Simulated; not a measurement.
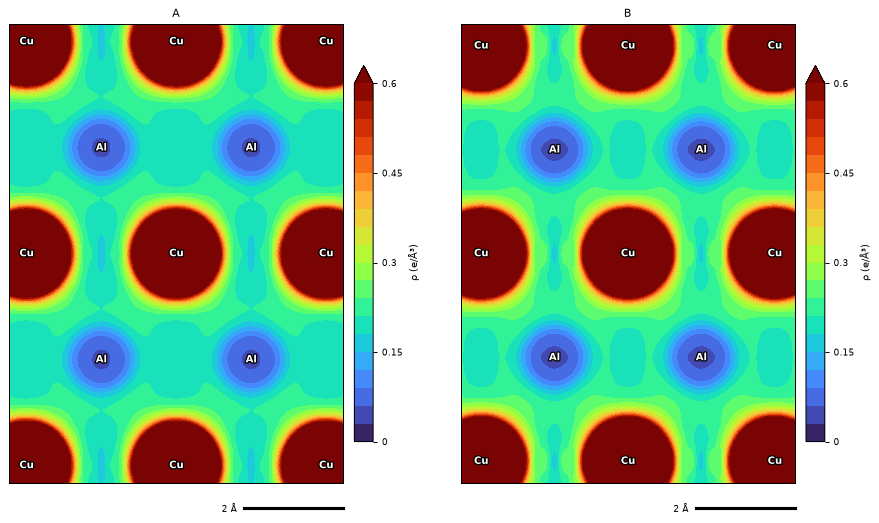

AlCu. The valence charge density (pseudo) of two cells that differ in size, on the (11̄0) plane of each (indices in the axes of the calculation cell), at one length scale and on one colour scale; one has 12.9 and the other 13.7 Å³ an atom.

Theory: Kohn-Sham DFT of a periodic cell, HSE06, built-in PAW.

### Which panel shows the smaller cell, and what does the compression change?

Panel B is the smaller cell, by 6 % in volume. From the larger cell to the smaller, the shortest Al–Cu contact goes from 2.61 to 2.56 Å, and the density at its midpoint from 0.24 to 0.26 e/Å³; the pressure goes from −2.1 to 3.5 GPa.

Of two timed runs behind this (HSE06 single point), the shorter took 14 s of wall time and the longer 20 s, on one NVIDIA H100 GPU, with 2 threads of AMD EPYC 7R13 (Zen 3). Shared hosts; development build.
